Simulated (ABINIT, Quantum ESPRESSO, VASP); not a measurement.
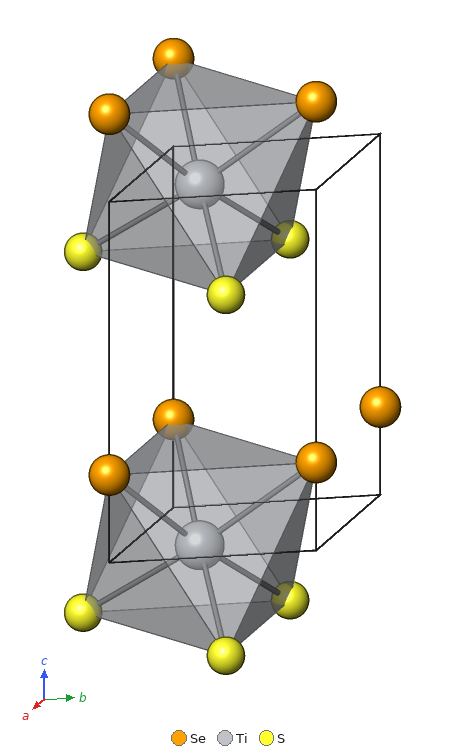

TiSeS, space group P3m1 (No. 156), a = 3.488 Å, b = 3.488 Å, c = 6.182 Å, α = 90.00°, β = 90.00°, γ = 120.00° (21.71 Å³/atom). Shown here is a polyhedral view of the crystal, taken slightly off an axis. The lines enclose the conventional unit cell; boundary atoms appear with their images. Some atoms of the next cells are drawn as well. The cell is a structure listed in the Materials Project. It needn't be the stable form of this composition.

The cell was scaled uniformly, at fixed shape and fractional positions, in three programs or potential sets. Alike in all runs: functional PBE; k mesh 9 × 9 × 5 on the run's cell of 3 atoms; occupations fermi-dirac, width 0.05 eV; no spin polarisation; no spin-orbit coupling.

Energies from VASP (PBE potentials, release 64 Se, Ti_sv, S):

| volume (Å³/atom) | E − E(lowest point) (meV/atom) |
| --- | --- |
| 20.412 | 29.28 |
| 20.846 | 14.06 |
| 21.280 | 4.48 |
| 21.715 | 0.00 |
| 22.149 | 0.14 |
| 22.583 | 4.45 |
| 23.017 | 12.52 |

Q: Fit a third-order Birch-Murnaghan equation of state to these points.

A: V0 = 21.92 Å³/atom, B0 = 81.8 GPa and B0′ = 4.1. V0 lies 0.9 % above the volume of the cell as given.

The same fit in all programs:

| program | V0 (Å³/atom) | B0 (GPa) | B0′ |
| --- | --- | --- | --- |
| VASP (PBE potentials, release 64 Se, Ti_sv, S) | 21.92 | 81.8 | 4.1 |
| Quantum ESPRESSO (SSSP 1.3 efficiency) | ? | ? | ? |
| ABINIT (JTH PAW PBE v2.0) | 21.93 | 82.2 | 3.9 |

Q: What does Quantum ESPRESSO (SSSP 1.3 efficiency) give?

A: V0 = 21.89 Å³/atom, B0 = 82.1 GPa and B0′ = 4.1. The other rows span 21.92 to 21.93 Å³/atom and 81.8 to 82.2 GPa.

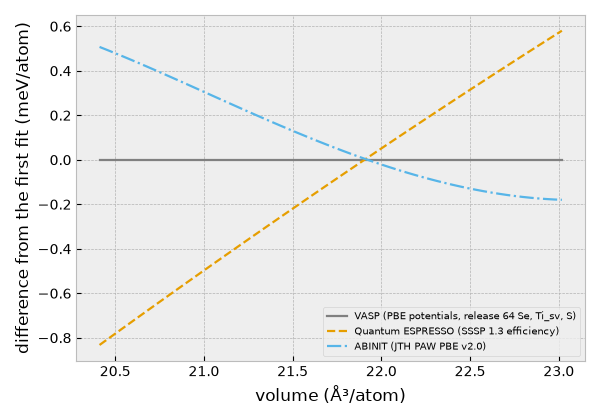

Each fitted curve, counted from its own minimum, less that of VASP (PBE potentials, release 64 Se, Ti_sv, S). With one functional throughout, the spread comes from potentials, basis sets and numerical settings; B0′ is uncertain by a few tenths over so narrow a range.

Caveat: the cell was scaled at fixed shape and fractional positions, which overstates the stiffness of a crystal with free parameters, most of all of layers and chains; GGAs such as PBE, without a dispersion term, bind van der Waals layers too weakly, while LDA tends to overbind them.

Wall time of the runs with 3 atoms in the input: PBE equation of state in Quantum ESPRESSO, 8.2 min on one thread of Arm Neoverse V1. The hosts were shared with other jobs, which can slow a run. The version of Quantum ESPRESSO was 7.5.
